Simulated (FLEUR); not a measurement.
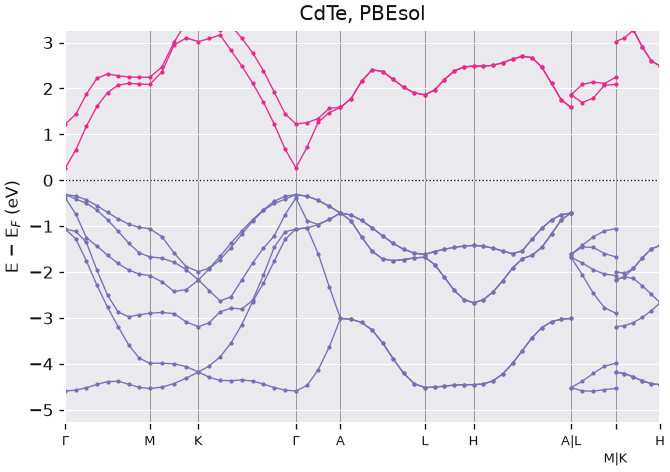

Band structure. Energies are counted from the Fermi level.

**Which Bravais lattice do the labels of the path belong to?**

A hexagonal (primitive) lattice: the path Γ–M–K–Γ–A–L–H–A|L–M|K–H runs through the special points of its Brillouin zone.

System: wurtzite CdTe, space group P6_3mc, 4 atoms in the cell.

```cif
data_structure
_symmetry_space_group_name_H-M 'P 1'
_symmetry_Int_Tables_number 1
_cell_length_a 4.6333
_cell_length_b 4.6333
_cell_length_c 7.6024
_cell_angle_alpha 90.000
_cell_angle_beta 90.000
_cell_angle_gamma 120.000
_cell_volume 141.34
loop_
_atom_site_label
_atom_site_type_symbol
_atom_site_fract_x
_atom_site_fract_y
_atom_site_fract_z
_atom_site_occupancy
Te1 Te 0.66667 0.33333 0.87464 1
Te2 Te 0.33333 0.66667 0.37464 1
Cd1 Cd 0.66667 0.33333 0.50036 1
Cd2 Cd 0.33333 0.66667 0.00036 1
```

Method: PBEsol, all-electron, no spin polarisation, no spin-orbit coupling, 7×7×4 k mesh (FLEUR MaX-R8.1 (later development tree)).

**Metal, semiconductor or insulator, and what is the gap?**

The bands leave a gap. The gap along this path is 0.58 eV and direct: both edges lie at Γ.

**How many bands meet at the valence-band top?**

Two bands meet at the valence-band top at Γ: it is doubly degenerate (spin aside). The next level lies only 0.07 eV lower.

**What are the direct gaps at M, Γ and L?**

The direct gaps are 3.14 eV at M, 0.58 eV at Γ and 3.48 eV at L.

Spin-orbit coupling is left out, which matters for Te. LDA, GGA and most meta-GGA functionals understate gaps. The usual form of CdTe is zincblende.

Timing: the PBEsol band structure behind this (4 atoms in its input) took 2.7 min of wall time on 4 MPI ranks of Intel Xeon Platinum 8488C (Sapphire Rapids). Launch command: `inpgen -f crystal.txt -profile fastHighL; mpirun -n 4 fleur_MPI -pe_per_kpt 1; mpirun -n 4 fleur_MPI -pe_per_kpt 1 (bands)`. The host was shared with other jobs.
